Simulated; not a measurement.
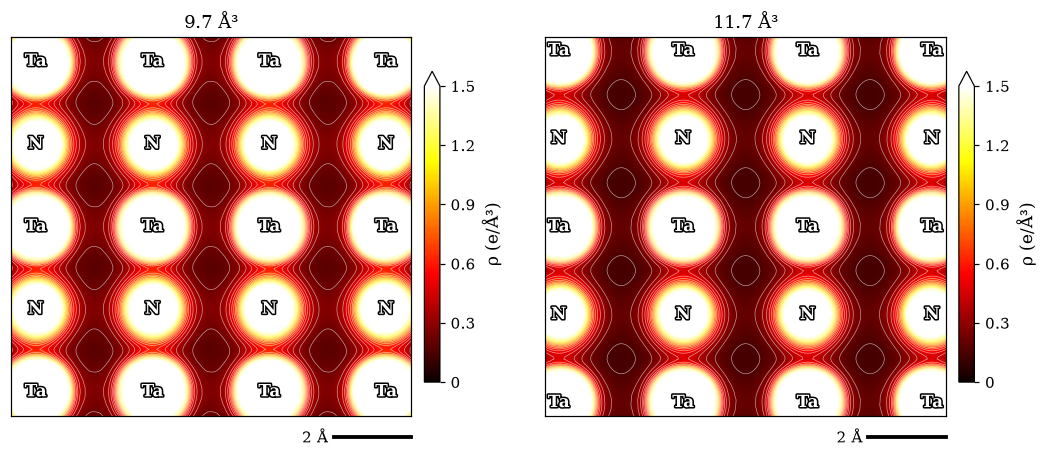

TaN. The valence charge density (pseudo) of cells scaled evenly to different volumes (given per atom above each panel), on the (11̄0) plane of each (indices in the axes of the cell below), at one length scale and on one colour scale.

The calculation used an electronic-structure code, DFT r2SCAN, scalar-relativistic, plane waves, PAW.

The density is the valence pseudo-density of a PAW calculation; it isn't the true density close to the nuclei.

The largest cell:

```
CELL_PARAMETERS angstrom
0.00000 2.26923 2.26923
2.26923 0.00000 2.26923
2.26923 2.26923 0.00000
ATOMIC_POSITIONS crystal
Ta 0.50000 0.50000 0.50000
N 0.00000 0.00000 0.00000
```

| volume (Å³/atom) | Ta–N contact in the plane (Å) | ρ at its midpoint (e/Å³) | pressure (GPa) | 
| --- | --- | --- | --- |
| 9.67 | 2.130 | 0.618 | 40.7 | 
| 10.30 | 2.176 | ? | ? | 
| 11.69 | 2.269 | 0.459 | −27.1 | 

Estimate the missing row, and compare with the calculation.

Over the known rows ln ρ falls by 2.14 per Å of Ta–N distance (the line through the two), which gives 0.560 e/Å³ at 2.176 Å; the calculation gives 0.558 e/Å³. For the pressure, a straight line in volume between the neighbouring rows gives 19.6 GPa; the calculation gives 11.4, lower because pressure rises ever faster on compression.

Cost: 3 timed runs behind this (r2SCAN single point; inputs of 2 atoms) needed 9.3 to 23 s of wall time each, on one thread of Arm Neoverse V1 or Intel Xeon at 2.5 GHz (Skylake/Cascade Lake). Launch command: `dft run input.yaml --threads 1 --pin off --max-ram 2560MiB --backend cpu --events-out ev --progress --plain --runs-dir out`. The hosts were shared, so the times are rough. The program was a development build.
